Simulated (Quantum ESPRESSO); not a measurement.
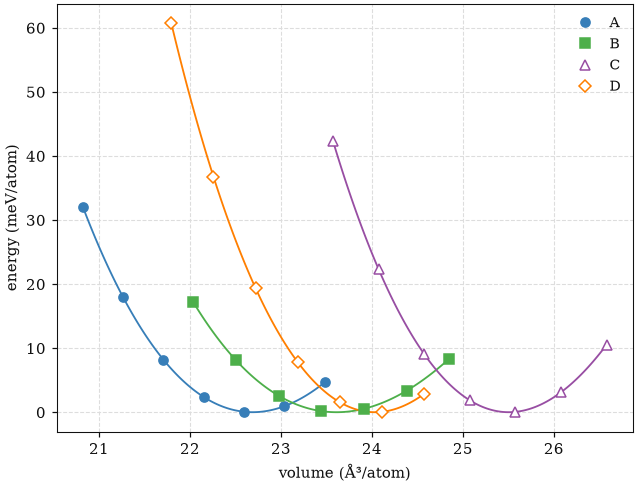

The plot gives the computed energy against volume, with one curve for each compound, for CuI, GeSe, LaS and YSe (all in space group Fm-3m (No. 225)). The labels are replaced by letters.

Calculation (Quantum ESPRESSO 7.5): plane-wave DFT, no spin polarisation; energies at scaled volumes of the given cell, shape and fractions fixed, counted from the fit's minimum, third-order Birch-Murnaghan fit. Level: PBE.

```json
{"setting": "k mesh", "value": "8×8×8"}
{"setting": "occupations", "value": "Fermi–Dirac"}
{"setting": "smearing width", "value": "0.05 eV"}
{"setting": "potentials", "value": "SSSP 1.3 efficiency PBE"}
{"setting": "wave cutoff", "value": "748.3 eV"}
{"setting": "density cutoff", "value": "5987 eV"}
```

Which letter stands for which compound?

Answer. A: GeSe; B: CuI; C: LaS; D: YSe.

Cost: 4 timed runs behind this (PBE equation of state; inputs of 2 atoms) needed 2.4 to 9.2 min of wall time each, on one thread of Arm Neoverse V2 or Intel Xeon Platinum 8488C (Sapphire Rapids). The hosts were shared with other jobs.
